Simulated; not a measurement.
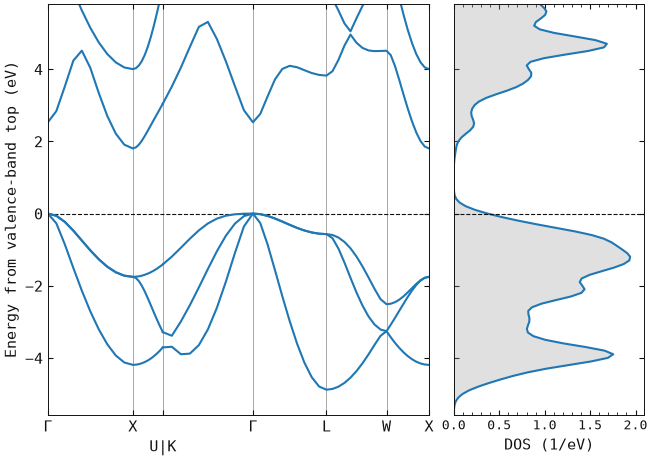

Band structure and density of states. Energies are counted from the top of the valence band. The DOS curve is built from the levels of the k mesh with Gaussians 0.55 eV wide, which also blur the band edges; ripples of that width can come from the mesh.

Question: Which of these calculations gave it?
A. cubic perovskite-type CsSnI₃, space group Pm-3m, 5 atoms in the cell (cubic a = 6.206 Å); BLYP
B. Al₂O₃, space group Pnnm (No. 58), 10 atoms in the cell (a = 4.61 Å, b = 9.56 Å, c = 3.12 Å, α = 90.00°, β = 90.00°, γ = 90.00°); PBE
C. Ga₄AsP₃ (ordered alloy on zincblende lattice), space group R3m (No. 160), 8 atoms in the primitive cell, relaxed with r2SCAN (a = 3.892 Å, c = 38.145 Å (hexagonal axes)); PBE
D. rocksalt MgSe, space group Fm-3m (No. 225), 2 atoms in the primitive cell, relaxed with r2SCAN (cubic a = 5.473 Å); PBE

Answer: D. A semiconductor. The gap along this path is 1.80 eV and indirect, from the valence-band top at Γ to the conduction-band bottom at X; the smallest direct gap is 2.53 eV, at Γ. Three bands meet at the valence-band top at Γ: it is triply degenerate (spin aside). The top valence band spans 2.5 eV and the lowest conduction band 3.5 eV. A face-centred cubic lattice: the path Γ–X–U|K–Γ–L–W–X runs through the special points of its Brillouin zone.

Level of theory: PBE, built-in PAW set, no spin polarisation, no spin-orbit coupling, 8×8×8 k mesh, 420 eV cutoff.

Spin-orbit coupling is left out, which matters for Se. LDA, GGA and most meta-GGA functionals understate gaps.

Wall time of the runs: BLYP band structure (5 atoms), 8.3 s on 2 threads; PBE band structure (3 runs, 2 to 10 atoms), 2.4 to 26 s each on 2 to 4 threads. They ran on various Arm Neoverse and Intel Xeon processors. Launch command of the longest: `dft run input.yaml --threads 4 --pin off --max-ram 6451MiB --backend cpu --events-out ev --progress --plain --runs-dir out`. The times give a sense of scale, and aren't a controlled comparison. The hosts were shared with other jobs. The program was a development build.
